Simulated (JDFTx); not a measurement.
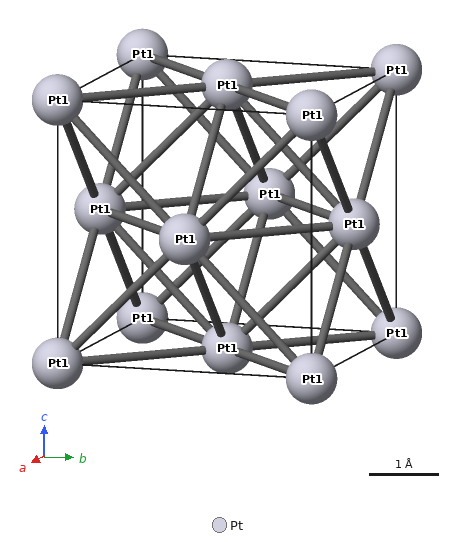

The input geometry (ball-and-stick view of the cell 4 times as large as that of the calculation, set on its symmetry axes, seen slightly off an axis; atoms are numbered from 1 in the order of the input). Near neighbours in the crystal (not all of them lie inside the picture): Pt has 12 Pt at 2.77 Å.

Run report: Pt, geometry relaxation (part 1 of 2)

System: Pt (Fm-3m, 1 atom in the cell).
Method: Kohn-Sham DFT of a periodic cell, PBE, unnamed-code-NC-PBE, no spin polarisation (JDFTx 1.7.0 (patched build)).

The structure derives from an entry of the Crystallography Open Database.

### Log
```
*************** JDFTx 1.7.0 (patched build) ***************

Input parsed successfully to the following command list (including defaults):
[... the input with its defaults ...]

---------- Setting up symmetries ----------

Found 48 point-group symmetries of the bravais lattice
Found 48 space-group symmetries with basis
Applied RMS atom displacement 0 bohrs to make symmetries exact.

---------- Initializing the Grid ----------
R =
[            0      3.70556      3.70556  ]
[      3.70556            0      3.70556  ]
[      3.70556      3.70556            0  ]
unit cell volume = 101.764
G =
[  -0.847804   0.847804   0.847804  ]
[   0.847804  -0.847804   0.847804  ]
[   0.847804   0.847804  -0.847804  ]
Minimum fftbox size, Smin = [  32  32  32  ]
Chosen fftbox size, S = [  32  32  32  ]

---------- Exchange Correlation functional ----------
Initalized PBE GGA exchange.
Initalized PBE GGA correlation.

---------- Setting up pseudopotentials ----------
Width of ionic core gaussian charges (only for fluid interactions / plotting) set to 0

Reading pseudopotential file 'pseudo/Pt.upf':
  'Pt' pseudopotential, 'PBE' functional
  the unnamed code make-channels, of a published file: Generated using ONCVPSP code by D. R. Hamann

Initialized 1 species with 1 total atoms.

Folded 1 k-points by 10x10x10 to 1000 k-points.

---------- Setting up k-points, bands, fillings ----------
Reduced to 47 k-points under symmetry.
Computing the number of bands and number of electrons
Calculating initial fillings.
nElectrons:  18.000000   nBands: 15   nStates: 47

----- Setting up reduced wavefunction bases (one per k-point) -----
average nbasis = 1323.053 , ideal nbasis = 1323.003

---------- Setting up ewald sum ----------
Optimum gaussian width for ewald sums = 1.889107 bohr.
Real space sum over 2197 unit cells with max indices [  6  6  6  ]
Reciprocal space sum over 2197 terms with max indices [  6  6  6  ]

---------- Allocating electronic variables ----------
Initializing wave functions:  linear combination of atomic orbitals
Note: number of bands (15) exceeds available atomic orbitals (10)
Pt pseudo-atom occupations:   s ( 2 0 )  p ( 6 )  d ( 10 )
	FillingsUpdate:  mu: +0.774462156  nElectrons: 18.000000
LCAOMinimize: Iter:   0  F: -120.9551780118724906  |grad|_K:  5.349e-03  alpha:  1.000e+00
	FillingsUpdate:  mu: +0.868453242  nElectrons: 18.000000
LCAOMinimize: Iter:   1  F: -121.0404513252596104  |grad|_K:  3.649e-05  alpha:  5.361e-01  linmin: -1.489e-01  cgtest:  5.106e-01
LCAOMinimize: Encountered beta<0, resetting CG.
	FillingsUpdate:  mu: +0.868993069  nElectrons: 18.000000
LCAOMinimize: Iter:   2  F: -121.0404562362138421  |grad|_K:  1.242e-05  alpha:  6.970e-01  linmin: -1.753e-03  cgtest:  1.999e-03
	FillingsUpdate:  mu: +0.868839993  nElectrons: 18.000000
LCAOMinimize: Iter:   3  F: -121.0404568082239365  |grad|_K:  3.355e-07  alpha:  6.996e-01  linmin:  8.194e-03  cgtest: -9.919e-02
	FillingsUpdate:  mu: +0.868840916  nElectrons: 18.000000
LCAOMinimize: Iter:   4  F: -121.0404568087923565  |grad|_K:  3.265e-08  alpha:  9.652e-01  linmin:  9.509e-03  cgtest:  2.110e-02
LCAOMinimize: Converged (|Delta F|<1.000000e-06 for 2 iters).

--------- Lattice Minimization ---------

-------- Electronic minimization -----------
Will mix electronic density at each iteration.
	FillingsUpdate:  mu: +0.868840916  nElectrons: 18.000000
	FillingsUpdate:  mu: +0.867201994  nElectrons: 18.000000
SCF: Cycle:  0   F: -121.055938751184826   dF: -1.548e-02   |Residual|: 1.882e-02   |deigs|: 1.074e+00
	FillingsUpdate:  mu: +0.868741478  nElectrons: 18.000000
SCF: Cycle:  1   F: -121.056090420434401   dF: -1.517e-04   |Residual|: 9.037e-03   |deigs|: 6.272e-03
	FillingsUpdate:  mu: +0.868959513  nElectrons: 18.000000
SCF: Cycle:  2   F: -121.056096899578094   dF: -6.479e-06   |Residual|: 1.879e-03   |deigs|: 6.750e-04
	FillingsUpdate:  mu: +0.868605348  nElectrons: 18.000000
SCF: Cycle:  3   F: -121.056098334989954   dF: -1.435e-06   |Residual|: 4.854e-04   |deigs|: 3.902e-04
	FillingsUpdate:  mu: +0.868721634  nElectrons: 18.000000
SCF: Cycle:  4   F: -121.056098453782283   dF: -1.188e-07   |Residual|: 2.829e-04   |deigs|: 1.516e-04
	FillingsUpdate:  mu: +0.868675172  nElectrons: 18.000000
SCF: Cycle:  5   F: -121.056098523306403   dF: -6.952e-08   |Residual|: 2.160e-05   |deigs|: 9.825e-05
	FillingsUpdate:  mu: +0.868675653  nElectrons: 18.000000
SCF: Cycle:  6   F: -121.056098529118756   dF: -5.812e-09   |Residual|: 1.184e-05   |deigs|: 4.694e-05
	FillingsUpdate:  mu: +0.868676564  nElectrons: 18.000000
SCF: Cycle:  7   F: -121.056098530671207   dF: -1.552e-09   |Residual|: 8.225e-06   |deigs|: 3.068e-05
	FillingsUpdate:  mu: +0.868676380  nElectrons: 18.000000
SCF: Cycle:  8   F: -121.056098531260815   dF: -5.896e-10   |Residual|: 6.302e-06   |deigs|: 1.014e-04
	FillingsUpdate:  mu: +0.868676267  nElectrons: 18.000000
SCF: Cycle:  9   F: -121.056098531319634   dF: -5.882e-11   |Residual|: 1.189e-05   |deigs|: 5.321e-05
SCF: Converged (|Delta E|<1.000000e-09 for 2 iters).

Setting wave functions to eigenvectors of Hamiltonian
# Lattice vectors:
R =
[            0      3.70556      3.70556  ]
[      3.70556            0      3.70556  ]
[      3.70556      3.70556            0  ]
unit cell volume = 101.764

# Strain tensor in Cartesian coordinates:
[            0            0            0  ]
[            0            0            0  ]
[            0            0            0  ]

# Stress tensor in Cartesian coordinates [Eh/a0^3]:
[ -0.000352445            0            0  ]
[            0 -0.000352445            0  ]
[            0            0 -0.000352445  ]

# Ionic positions in cartesian coordinates:
ion Pt   0.000000000000000   0.000000000000000   0.000000000000000 1

# Forces in Cartesian coordinates:
force Pt   0.000000000000000  -0.000000000000000   0.000000000000000 1

# Energy components:
   Eewald =     -100.2205959018734234
       EH =       18.9705574720595926
     Eloc =      -70.7904117418038226
      Enl =        8.0779904840266994
      Exc =      -23.7768534065276178
 Exc_core =        9.4207032204586589
       KE =       37.2629474204116775
-------------------------------------
     Etot =     -121.0556624532482033
       TS =        0.0004360780714363
-------------------------------------
        F =     -121.0560985313196340

LatticeMinimize: Iter:   0  F: -121.056098531319634  |grad|_K:  1.331e-02

#--- Lowdin population analysis ---
# oxidation-state Pt +0.148

-------- Electronic minimization -----------
Will mix electronic density at each iteration.
	FillingsUpdate:  mu: +0.868676267  nElectrons: 18.000000
	FillingsUpdate:  mu: +0.862794261  nElectrons: 18.000000
SCF: Cycle:  0   F: -121.056262393157539   dF: -4.249e-06   |Residual|: 7.668e-04   |deigs|: 4.979e-05
	FillingsUpdate:  mu: +0.862981919  nElectrons: 18.000000
SCF: Cycle:  1   F: -121.056263041970681   dF: -6.488e-07   |Residual|: 1.192e-04   |deigs|: 1.880e-04
	FillingsUpdate:  mu: +0.863006366  nElectrons: 18.000000
SCF: Cycle:  2   F: -121.056263062243460   dF: -2.027e-08   |Residual|: 2.654e-05   |deigs|: 2.821e-05
	FillingsUpdate:  mu: +0.863000215  nElectrons: 18.000000
SCF: Cycle:  3   F: -121.056263063839751   dF: -1.596e-09   |Residual|: 5.603e-06   |deigs|: 8.819e-06
	FillingsUpdate:  mu: +0.862999859  nElectrons: 18.000000
SCF: Cycle:  4   F: -121.056263064078109   dF: -2.384e-10   |Residual|: 1.848e-06   |deigs|: 5.541e-06
	FillingsUpdate:  mu: +0.863000350  nElectrons: 18.000000
SCF: Cycle:  5   F: -121.056263064130832   dF: -5.272e-11   |Residual|: 1.325e-06   |deigs|: 5.122e-06
SCF: Converged (|Delta E|<1.000000e-09 for 2 iters).

Setting wave functions to eigenvectors of Hamiltonian
# Lattice vectors:
R =
[            0      3.71166      3.71166  ]
[      3.71166            0      3.71166  ]
[      3.71166      3.71166            0  ]
unit cell volume = 102.267

# Strain tensor in Cartesian coordinates:
[   0.00164547            0            0  ]
[            0   0.00164547            0  ]
[            0            0   0.00164547  ]

# Stress tensor in Cartesian coordinates [Eh/a0^3]:
[ -0.000302047            0            0  ]
[            0 -0.000302047            0  ]
[            0            0 -0.000302047  ]

# Ionic positions in cartesian coordinates:
ion Pt   0.000000000000000   0.000000000000000   0.000000000000000 1

# Forces in Cartesian coordinates:
force Pt  -0.000000000000000  -0.000000000000000   0.000000000000000 1

# Energy components:
   Eewald =     -100.0559569623719511
       EH =       19.0481938444162715
     Eloc =      -71.0282423680548476
      Enl =        8.0770850451518932
      Exc =      -23.7740169313911629
 Exc_core =        9.4207033306839634
       KE =       37.2564130117753081
-------------------------------------
     Etot =     -121.0558210297905219
       TS =        0.0004420343403118
-------------------------------------
        F =     -121.0562630641308317

LatticeMinimize: Iter:   1  F: -121.056263064130832  |grad|_K:  1.146e-02  alpha:  1.000e+00  linmin: -1.000e+00

#--- Lowdin population analysis ---
# oxidation-state Pt +0.147

-------- Electronic minimization -----------
Will mix electronic density at each iteration.
	FillingsUpdate:  mu: +0.863000350  nElectrons: 18.000000
	FillingsUpdate:  mu: +0.828832647  nElectrons: 18.000000
SCF: Cycle:  0   F: -121.056728595196347   dF: -1.382e-04   |Residual|: 4.671e-03   |deigs|: 1.506e-04
	FillingsUpdate:  mu: +0.829977975  nElectrons: 18.000000
SCF: Cycle:  1   F: -121.056751958733287   dF: -2.336e-05   |Residual|: 4.983e-04   |deigs|: 1.145e-03
	FillingsUpdate:  mu: +0.830063671  nElectrons: 18.000000
SCF: Cycle:  2   F: -121.056752363298912   dF: -4.046e-07   |Residual|: 1.015e-04   |deigs|: 9.462e-05
	FillingsUpdate:  mu: +0.830055249  nElectrons: 18.000000
SCF: Cycle:  3   F: -121.056752394344969   dF: -3.105e-08   |Residual|: 5.201e-05   |deigs|: 7.734e-06
	FillingsUpdate:  mu: +0.830041805  nElectrons: 18.000000
SCF: Cycle:  4   F: -121.056752400467261   dF: -6.122e-09   |Residual|: 1.618e-05   |deigs|: 1.359e-05
	FillingsUpdate:  mu: +0.830046668  nElectrons: 18.000000
SCF: Cycle:  5   F: -121.056752401903069   dF: -1.436e-09   |Residual|: 6.040e-06   |deigs|: 4.822e-06
	FillingsUpdate:  mu: +0.830046330  nElectrons: 18.000000
SCF: Cycle:  6   F: -121.056752402256137   dF: -3.531e-10   |Residual|: 2.640e-06   |deigs|: 1.798e-06
	FillingsUpdate:  mu: +0.830045708  nElectrons: 18.000000
SCF: Cycle:  7   F: -121.056752402334297   dF: -7.816e-11   |Residual|: 5.882e-07   |deigs|: 1.672e-06
SCF: Converged (|Delta E|<1.000000e-09 for 2 iters).

Setting wave functions to eigenvectors of Hamiltonian
# Lattice vectors:
R =
[            0      3.74791      3.74791  ]
[      3.74791            0      3.74791  ]
[      3.74791      3.74791            0  ]
unit cell volume = 105.292

# Strain tensor in Cartesian coordinates:
[    0.0114275            0            0  ]
[            0    0.0114275            0  ]
[            0            0    0.0114275  ]

# Stress tensor in Cartesian coordinates [Eh/a0^3]:
[ -2.95837e-05            0            0  ]
[            0 -2.95837e-05            0  ]
[            0            0 -2.95837e-05  ]

# Ionic positions in cartesian coordinates:
ion Pt   0.000000000000000   0.000000000000000   0.000000000000000 1

# Forces in Cartesian coordinates:
force Pt  -0.000000000000000  -0.000000000000000   0.000000000000000 1

# Energy components:
   Eewald =      -99.0882598602345723
       EH =       19.5097640350799075
     Eloc =      -72.4328412866261004
      Enl =        8.0718653678460193
      Exc =      -23.7578377624761643
 Exc_core =        9.4207029374431386
       KE =       37.2203327045672623
-------------------------------------
     Etot =     -121.0562738644005094
       TS =        0.0004785379337885
```

Command: `jdftx -c 1 -i Pt.in -o Pt.out`.
